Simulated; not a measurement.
**ZnO: geometry relaxation (part 3 of 3)**

ZnO (2 atoms in the cell); DFT PBE, scalar-relativistic, plane waves, PAW, spin-polarised; cutoff 420 eV, 1×1×33 k-mesh, Gaussian smearing of 0.05 eV, collinear spins. The structure derives from an entry of the Crystallography Open Database. It belongs to a series of runs on one base structure; here: strip chain of atoms.

Geometry of the input (Å; fractional positions):
```
10.6000  0.0000  0.0000
0.0000  9.3000  0.0000
0.0000  0.0000  1.9079
Zn 0.4236  0.5000  0.0000
O  0.5764  0.5000  0.5000
```

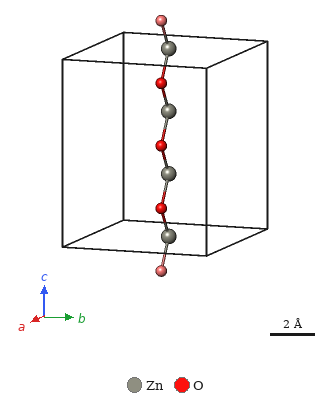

*The geometry at step 15 of the log (ball-and-stick view of the 3 repeat of the cell, with the vacuum cut short, seen slightly off an axis; neighbours outside the cell are drawn fainter).*

**What the program printed, continued**
```
SCF iter   1: F=—  HF=-3885.454259 eV  |F-HF|=—  |Δ(HF+E_count)|=         —  Δρ=1.10e-5 (↑1.10e-5 ↓1.10e-5)  dr2=5.63e-8  dr2_m=1.27e-12  M=0.000 μB ∫|m|=0.000 μB  β_m=0.30  ethr=5.07e-7  ⟨swp⟩=3.1  Hψ=4334  notcnv=0
eigensolver tolerance schedule: the retry pair's looser diagonalisation over-reported the residual by 1622.17 of it (diagonalisation noise at 0.36 of the residual, at the tolerance the schedule requests for it); recorded, not acted on — ethr = c·dr2/N_el stays at c = 1.0e-1
preconditioner: auto → Resta (q_TF=auto, 1.671 Å⁻¹)  ε∞=1.5  [insulator: Δε(μ)=2.729 eV  Ē_g=11.595 eV  σ=0.050 eV  W_gap=1.00  n_scr=20 (ndim 8)  ℏωp=8.5 eV  f_vac=0.836  D(μ)=0.00/eV (n_scr^D=0)  ε∞_Penn≈1.5  vacuum switching on, ρ_ref=9.7e-3 e/Å³]
spin=Collinear: Resta preconditioning applied to the charge; magnetization (m = ρ↑ − ρ↓) channel mixes plain (no charge-response kernel on spin).
SCF iter   2: F=—  HF=-3885.454459 eV  |F-HF|=—  |Δ(HF+E_count)|=   1.99e-4  Δρ=7.69e-6 (↑7.69e-6 ↓7.69e-6)  dr2=1.95e-8  dr2_m=8.69e-13  M=0.000 μB ∫|m|=0.000 μB  β_m=0.42  ethr=3.13e-10  ⟨swp⟩=2.1  Hψ=786  notcnv=0
SCF iter   3: F=—  HF=-3885.454625 eV  |F-HF|=—  |Δ(HF+E_count)|=   1.67e-4  Δρ=3.97e-6 (↑3.97e-6 ↓3.97e-6)  dr2=4.85e-9  dr2_m=3.94e-13  M=0.000 μB ∫|m|=0.000 μB  β_m=0.58  ethr=1.08e-10  ⟨swp⟩=2.9  Hψ=842  notcnv=0
SCF iter   4: F=—  HF=-3885.454719 eV  |F-HF|=—  |Δ(HF+E_count)|=   9.36e-5  Δρ=4.90e-7 (↑4.89e-7 ↓4.90e-7)  dr2=5.19e-10  dr2_m=5.51e-14  M=0.000 μB ∫|m|=0.000 μB  β_m=0.79  ethr=2.69e-11  ⟨swp⟩=3.0  Hψ=956  notcnv=0
SCF iter   5: F=—  HF=-3885.454718 eV  |F-HF|=—  |Δ(HF+E_count)|=   1.15e-6  Δρ=5.37e-8 (↑5.37e-8 ↓5.30e-8)  dr2=5.32e-11  dr2_m=5.11e-15  M=0.000 μB ∫|m|=0.000 μB  β_m=0.90  ethr=2.88e-12  ⟨swp⟩=3.0  Hψ=892  notcnv=0
SCF iter   6: F=—  HF=-3885.454718 eV  |F-HF|=—  |Δ(HF+E_count)|=   3.76e-8  Δρ=6.23e-8 (↑6.23e-8 ↓6.23e-8)  dr2=2.96e-11  dr2_m=2.47e-16  M=0.000 μB ∫|m|=0.000 μB  β_m=0.67  ethr=1.00e-12  ⟨swp⟩=2.0  Hψ=748  notcnv=0
SCF iter   7: F=-3885.454718 eV  HF=-3885.454718 eV  |F-HF|=5.41e-11  |Δ(HF+E_count)|=  4.27e-11  Δρ=1.23e-8 (↑1.21e-8 ↓1.23e-8)  dr2=1.98e-12  dr2_m=1.12e-16  M=0.000 μB ∫|m|=0.000 μB  ethr=1.00e-12  ⟨swp⟩=5.4  Hψ=2558  notcnv=0
the starting moments were not kept: the SCF closed with an absolute magnetisation of 6.8e-9 μB, where they sum to 1 μB in size (2 sites). That is at most 0.1 of that sum. Measured as dr2_m measures the in/out step, that magnetisation stands 2.2e-17 eV from none, at or under the dr2_threshold of 7.2e-12 eV: it is no larger than a step whose dr2_m would equal this threshold.
SCF 29 converged in 7 iterations: F = -3885.454718 eV  dr2 = 1.98e-12
relax step  29: F+E_penalty+E_count = -3885.45471776 eV  Δ(F+E_penalty+E_count) = -7.359e-5 eV  max|allowed force component| = 2.098e-4 eV/Å  Δτ_max = 0.0000 Å  P = +0.002 GPa  Ω = 340.558 Å³  fix = [a, b, alpha, beta, gamma]  reactions: a +0.000, b +0.003 GPa  stress off target by 2.18e-3 GPa on what of the cell is left free  SCF on the basis re-selected at this cell (its energy is not comparable with the rows above)  (7 SCF iters)
basis re-selected at this cell: Δ(F+E_penalty+E_count) = -7.359e-5 eV, ΔP = +0.000 GPa vs the last step (what re-selecting the basis moved, of the pressure what is left beyond the Pulay correction that the steps carried, after the strain that the cell walked since its last selection, with what the two solves' SCF thresholds leave and, on support functions, any second-order correction that the steps lacked; it is no measure of the basis error at this ecutwfc). This SCF's stress stands 2.18e-3 GPa from its target on what of the cell is left free (relax.cell.stress_tol is 3.00e-2 GPa) and its largest allowed force component is 2.10e-4 eV/Å (relax.f_tol is 1.00e-2 eV/Å): within both
WARN: The output density's exchange-correlation potential varies sharply where the density is thin. Do not read a vacuum level from v_tot or v_xc, or from such a field of the output density. On a cell that repeats whose density bears no net charge and no dipole along the vacuum's axis use v_es (v_loc + v_h of the components); under efield.dipole_correction with no amplitude use v_es + v_field, which holds any external_charges[].barrier, or the levels of the report's work_function block, which leave it out; under a non-zero efield.amplitude the vacuum is tilted and has no level; on a cell that repeats and bears such a dipole with no correction it is tilted too, and efield.dipole_correction with no amplitude gives each side of its ramp a level where efield: is served; in a cell that repeats whose density bears a net charge (total_charge, or a fill off its count) it is curved and has none; of a slab under crystal.periodic whose density bears no net charge use v_es, which has a level on each side, short of where the two are joined; of another it falls or rises all the way out and has none; of a slab beside external_charges read slab_vacuum_level instead, which it has where they leave it neutral. The grid or the basis barely resolves most such structure, and the values can differ between equally converged runs; as a rule a tighter scf.convergence.dr2_threshold does not remove it. Where the density itself ripples (under the LDA too) a higher basis.ecutwfc lessens it. The files hold the spikes' plane waves up to the density's cutoff. Files: v_tot_of_output_density and the like, and their columns of v_z.tsv (output.write_potential); v_xc_of_output_density and the like, and their columns of v_comp_z.tsv (output.write_potential_components). Measured: with its Gaussian average of σ = 0.25 Å subtracted twice, the exchange-correlation potential is over 0.1 eV at 189 of the grid points where the equally averaged density (valence and model cores) is under 1e-3 e/Å³, and 0.606 eV at the most among them, at an averaged density of 1.8e-6 e/Å³. The input density's (outcome.potential() and, of a run that writes arrays, v_tot and v_xc) is over 0.1 eV, so measured, at 195 points of its own thin density, 0.693 eV at the most. See output.write_potential in the manual, Limitations
SCF converged after 7 iterations
Magnetization: 0.0000 μB (9.0000 up, 9.0000 down)
Absolute magnetization: 0.0000 μB (∫|ρ↑−ρ↓|, with the PAW one-centre terms)
Spin contamination: 0.0000 ħ² per cell (⟨S²⟩ above its minimum at these occupations)
Per-site moments (μB) at R_I (Å): [(4.103420503317273e-10, 0.7143676358064471), (2.816013703633732e-9, 0.7143676358064471)]
Free energy (F): -3885.454718 eV
Harris-Foulkes:  -3885.454718 eV  (|F-HF|=5.41e-11)
Internal energy: -3885.454718 eV  (E = F + TS)
E sigma→0 (E₀):  -3885.454718 eV
Fermi energy:    -3.439790 eV
--- Per-component energies (eV) ---
  E_band       = -186.217304
  E_kinetic    = 303.103926
  E_local      = -5407.244000  (includes V_loc(G=0)·N_el)
  E_nonlocal   = 661.876749
  E_hartree    = 2414.612524
  E_xc         = -209.026513
  E_vxc        = -143.338304  (∫ρ·V_xc dr)
  E_paw        = -1984.559591  (= ΣΔE_a)
  E_vpaw       = -429.842690  (= ΣTr[D̂ρ^β])
  E_aug_tail   = 0.002094  (compensation charges beyond the density's cutoff)
  E_ewald      = 335.780093
  E_smearing   = -0.000000  (= −TS)
  E_closure    = 0.000000  (closes the sum)
  Σ components = -3885.454718   (vs F -3885.454718, Δ=0.00e0)
--- Forces (eV/Å), atoms counted from 1 ---
  atom   1  Zn     0.00020980    -0.00000000     0.00000000
  atom   2  O     -0.00020982     0.00000000     0.00000000
  max |Σ_I F_I| component: 2.28e-8 eV/Å
--- Stress (GPa, compression-positive) ---
        0.000477      -0.000000      -0.000000
       -0.000000       0.002939      -0.000000
       -0.000000      -0.000000       0.002179
  P = ⅓ Tr σ = 0.0019 GPa (0.019 kbar)
--- Band table (eV; the first three rows and the last of 34) ---
  k-point 0 ↑: bands = ["-21.8535", "-10.2688", "-10.2496", "-10.2494", "-10.1520", "-9.6255", "-7.8689", "-6.3504", "-6.3420", "-2.0763", "0.7031", "0.8480", "0.8758", "1.5868"]
  k-point 1 ↑: bands = ["-21.8480", "-10.2833", "-10.2495", "-10.2488", "-10.1583", "-9.6512", "-7.8674", "-6.3368", "-6.3285", "-2.0416", "0.7104", "0.8617", "0.8813", "1.5984"]
  k-point 2 ↑: bands = ["-21.8314", "-10.3265", "-10.2497", "-10.2481", "-10.1766", "-9.7243", "-7.8625", "-6.2964", "-6.2886", "-1.9402", "0.7318", "0.8975", "0.9031", "1.6334"]
  k-point 16 ↓: bands = ["-21.1457", "-12.6594", "-10.7183", "-10.6936", "-10.2357", "-10.2357", "-7.6343", "-4.8554", "-4.8039", "0.9318", "1.1776", "2.1404", "2.8488", "4.1432"]
--- Relaxed structure (25 steps of the walk, 25 accepted, 4 SCFs on fresh bases) ---
  F+E_penalty+E_count = -3885.45471776 eV   max|allowed force component| = 2.098e-4 eV/Å   (the final SCF, on the basis selected at the relaxed cell)
  cell:  # Å, volume = 340.5580 Å³
    - [10.6, 0.0, 0.0]
    - [0.0, 9.3, 0.0]
    - [0.0, 0.0, 3.454635665421553]
  atoms:
    - { symbol: Zn, position: [0.4941263668502812, 0.5, 0.0] }
    - { symbol: O, position: [0.5058736331497186, 0.5, 0.49999999999999994] }
--- Löwdin populations: 2 sites ---
  site symbol       q [e]    m [muB]
     0     Zn     10.5303    -0.0000
     1      O      7.2790     0.0000
  spilling = 0.010594 (of n_electrons = 18.000000)
```

**File populations.tsv**
```
# site	symbol	l	j	q_up	q_dn
# orbitals = lowdin
# n_electrons = 18.000000
# spilling = 0.010594
0	Zn	0_4S	-	0.327784	0.327784
0	Zn	2_3D	-	4.937360	4.937360
1	O	0_2S	-	0.911604	0.911604
1	O	1_2P	-	2.727907	2.727907
```

**Trajectory as extended XYZ (Å, eV, eV/Å), 25 of the 29 frames kept, from step=1 to step=29**
```
2
Lattice="10.6000 0.0000 0.0000 0.0000 9.3000 0.0000 0.0000 0.0000 1.9079" Properties=species:S:1:pos:R:3:forces:R:3 step=1 energy=-3881.29590 pressure_GPa=5.88
Zn    4.4900    4.6500    0.0000   -1.2379   0.0000   0.0000
O     6.1100    4.6500    0.9540    1.2379   0.0000   0.0000
2
Lattice="10.6000 0.0000 0.0000 0.0000 9.3000 0.0000 0.0000 0.0000 2.0010" Properties=species:S:1:pos:R:3:forces:R:3 step=2 energy=-3882.02952 pressure_GPa=3.49
Zn    4.4889    4.6500    0.0000   -0.3962   0.0000   0.0000
O     6.1111    4.6500    1.0005    0.3962   0.0000   0.0000
2
Lattice="10.6000 0.0000 0.0000 0.0000 9.3000 0.0000 0.0000 0.0000 2.0940" Properties=species:S:1:pos:R:3:forces:R:3 step=3 energy=-3882.47074 pressure_GPa=1.89
Zn    4.4936    4.6500    0.0000    0.0411   0.0000   0.0000
O     6.1064    4.6500    1.0470   -0.0411   0.0000   0.0000
2
Lattice="10.6000 0.0000 0.0000 0.0000 9.3000 0.0000 0.0000 0.0000 2.2824" Properties=species:S:1:pos:R:3:forces:R:3 step=5 energy=-3882.90751 pressure_GPa=0.39
Zn    4.5518    4.6500    0.0000    0.1814   0.0000   0.0000
O     6.0482    4.6500    1.1412   -0.1814   0.0000   0.0000
2
Lattice="10.6000 0.0000 0.0000 0.0000 9.3000 0.0000 0.0000 0.0000 2.3716" Properties=species:S:1:pos:R:3:forces:R:3 step=6 energy=-3882.98655 pressure_GPa=0.01
Zn    4.5896    4.6500    0.0000    0.1119   0.0000   0.0000
O     6.0104    4.6500    1.1858   -0.1119   0.0000   0.0000
2
Lattice="10.6000 0.0000 0.0000 0.0000 9.3000 0.0000 0.0000 0.0000 2.4364" Properties=species:S:1:pos:R:3:forces:R:3 step=7 energy=-3882.99470 pressure_GPa=-0.23
Zn    4.6190    4.6500    0.0000   -0.0463   0.0000   0.0000
O     5.9810    4.6500    1.2182    0.0463   0.0000   0.0000
2
Lattice="10.6000 0.0000 0.0000 0.0000 9.3000 0.0000 0.0000 0.0000 2.4302" Properties=species:S:1:pos:R:3:forces:R:3 step=8 energy=-3882.99532 pressure_GPa=-0.24
Zn    4.6146    4.6500    0.0000   -0.0056   0.0000   0.0000
O     5.9854    4.6500    1.2151    0.0056   0.0000   0.0000
2
Lattice="10.6000 0.0000 0.0000 0.0000 9.3000 0.0000 0.0000 0.0000 2.4231" Properties=species:S:1:pos:R:3:forces:R:3 step=9 energy=-3882.99569 pressure_GPa=-0.21
Zn    4.6116    4.6500    0.0000   -0.0080   0.0000   0.0000
O     5.9884    4.6500    1.2115    0.0080   0.0000   0.0000
2
Lattice="10.6000 0.0000 0.0000 0.0000 9.3000 0.0000 0.0000 0.0000 2.4231" Properties=species:S:1:pos:R:3:forces:R:3 step=10 energy=-3883.22105 pressure_GPa=0.73
Zn    4.6116    4.6500    0.0000    0.0833   0.0000   0.0000
O     5.9884    4.6500    1.2115   -0.0833   0.0000   0.0000
2
Lattice="10.6000 0.0000 0.0000 0.0000 9.3000 0.0000 0.0000 0.0000 2.5160" Properties=species:S:1:pos:R:3:forces:R:3 step=11 energy=-3883.35538 pressure_GPa=0.96
Zn    4.6574    4.6500    0.0000   -0.1868   0.0000   0.0000
O     5.9426    4.6500    1.2580    0.1868   0.0000   0.0000
2
Lattice="10.6000 0.0000 0.0000 0.0000 9.3000 0.0000 0.0000 0.0000 2.7036" Properties=species:S:1:pos:R:3:forces:R:3 step=13 energy=-3883.73554 pressure_GPa=1.67
Zn    4.7477    4.6500    0.0000    0.0112   0.0000   0.0000
O     5.8523    4.6500    1.3518   -0.0112   0.0000   0.0000
2
Lattice="10.6000 0.0000 0.0000 0.0000 9.3000 0.0000 0.0000 0.0000 2.7967" Properties=species:S:1:pos:R:3:forces:R:3 step=14 energy=-3884.00473 pressure_GPa=1.72
Zn    4.7968    4.6500    0.0000   -0.2913   0.0000   0.0000
O     5.8032    4.6500    1.3983    0.2913   0.0000   0.0000
2
Lattice="10.6000 0.0000 0.0000 0.0000 9.3000 0.0000 0.0000 0.0000 2.8897" Properties=species:S:1:pos:R:3:forces:R:3 step=15 energy=-3884.24514 pressure_GPa=1.03
Zn    4.8135    4.6500    0.0000    0.4164   0.0000   0.0000
O     5.7865    4.6500    1.4448   -0.4164   0.0000   0.0000
2
Lattice="10.6000 0.0000 0.0000 0.0000 9.3000 0.0000 0.0000 0.0000 2.9804" Properties=species:S:1:pos:R:3:forces:R:3 step=16 energy=-3884.45430 pressure_GPa=0.85
Zn    4.8636    4.6500    0.0000    0.2571   0.0000   0.0000
O     5.7364    4.6500    1.4902   -0.2571   0.0000   0.0000
2
Lattice="10.6000 0.0000 0.0000 0.0000 9.3000 0.0000 0.0000 0.0000 3.0734" Properties=species:S:1:pos:R:3:forces:R:3 step=17 energy=-3884.61731 pressure_GPa=0.50
Zn    4.9150    4.6500    0.0000    0.1766   0.0000   0.0000
O     5.6850    4.6500    1.5367   -0.1766   0.0000   0.0000
2
Lattice="10.6000 0.0000 0.0000 0.0000 9.3000 0.0000 0.0000 0.0000 3.2165" Properties=species:S:1:pos:R:3:forces:R:3 step=19 energy=-3884.72431 pressure_GPa=-0.25
Zn    5.0078    4.6500    0.0000   -0.0165   0.0000   0.0000
O     5.5922    4.6500    1.6083    0.0165   0.0000   0.0000
2
Lattice="10.6000 0.0000 0.0000 0.0000 9.3000 0.0000 0.0000 0.0000 3.2200" Properties=species:S:1:pos:R:3:forces:R:3 step=20 energy=-3884.72421 pressure_GPa=-0.29
Zn    5.0083    4.6500    0.0000    0.0012   0.0000   0.0000
O     5.5917    4.6500    1.6100   -0.0012   0.0000   0.0000
2
Lattice="10.6000 0.0000 0.0000 0.0000 9.3000 0.0000 0.0000 0.0000 3.2200" Properties=species:S:1:pos:R:3:forces:R:3 step=21 energy=-3885.21005 pressure_GPa=0.83
Zn    5.0083    4.6500    0.0000    0.2662   0.0000   0.0000
O     5.5917    4.6500    1.6100   -0.2662   0.0000   0.0000
2
Lattice="10.6000 0.0000 0.0000 0.0000 9.3000 0.0000 0.0000 0.0000 3.3154" Properties=species:S:1:pos:R:3:forces:R:3 step=22 energy=-3885.36477 pressure_GPa=0.59
Zn    5.0912    4.6500    0.0000    0.0677   0.0000   0.0000
O     5.5088    4.6500    1.6577   -0.0677   0.0000   0.0000
2
Lattice="10.6000 0.0000 0.0000 0.0000 9.3000 0.0000 0.0000 0.0000 3.4108" Properties=species:S:1:pos:R:3:forces:R:3 step=23 energy=-3885.43860 pressure_GPa=0.14
Zn    5.1660    4.6500    0.0000    0.0478   0.0000   0.0000
O     5.4340    4.6500    1.7054   -0.0478   0.0000   0.0000
2
Lattice="10.6000 0.0000 0.0000 0.0000 9.3000 0.0000 0.0000 0.0000 3.4506" Properties=species:S:1:pos:R:3:forces:R:3 step=24 energy=-3885.44490 pressure_GPa=-0.07
Zn    5.2018    4.6500    0.0000    0.0421   0.0000   0.0000
O     5.3982    4.6500    1.7253   -0.0421   0.0000   0.0000
2
Lattice="10.6000 0.0000 0.0000 0.0000 9.3000 0.0000 0.0000 0.0000 3.4499" Properties=species:S:1:pos:R:3:forces:R:3 step=25 energy=-3885.44594 pressure_GPa=0.00
Zn    5.2385    4.6500    0.0000   -0.0056   0.0000   0.0000
O     5.3615    4.6500    1.7249    0.0056   0.0000   0.0000
2
Lattice="10.6000 0.0000 0.0000 0.0000 9.3000 0.0000 0.0000 0.0000 3.4512" Properties=species:S:1:pos:R:3:forces:R:3 step=27 energy=-3885.45465 pressure_GPa=0.02
Zn    5.2333    4.6500    0.0000   -0.0009   0.0000   0.0000
O     5.3667    4.6500    1.7256    0.0009   0.0000   0.0000
2
Lattice="10.6000 0.0000 0.0000 0.0000 9.3000 0.0000 0.0000 0.0000 3.4546" Properties=species:S:1:pos:R:3:forces:R:3 step=28 energy=-3885.45464 pressure_GPa=0.00
Zn    5.2377    4.6500    0.0000    0.0002   0.0000   0.0000
O     5.3623    4.6500    1.7273   -0.0002   0.0000   0.0000
2
Lattice="10.6000 0.0000 0.0000 0.0000 9.3000 0.0000 0.0000 0.0000 3.4546" Properties=species:S:1:pos:R:3:forces:R:3 step=29 energy=-3885.45472 pressure_GPa=0.00
Zn    5.2377    4.6500    0.0000    0.0002   0.0000   0.0000
O     5.3623    4.6500    1.7273   -0.0002   0.0000   0.0000
```

**Summary**

```tsv
quantity	value
outcome	converged
electrons treated	18
free energy	−3885.4547 eV
Fermi energy	−3.440 eV
gap on the k-point mesh	2.73 eV
net moment of the cell	0.00 μB
integrated absolute moment	0.00 μB
final volume	340.56 Å³
largest force (length of the vector) at the end	under 0.001 eV/Å
hardware	2 threads of Intel Xeon (Granite Rapids), 64 GiB of memory available, shared host
wall time	3.9 min (CPU time 7.3 min)
peak memory	0.73 GiB
```

**Notes**

The electronic state found may not be the lowest one. Notes on the run: a screening estimate came out negative during mixing; starting moments were lost or changed; the exchange-correlation potential is rough where the density is thin.
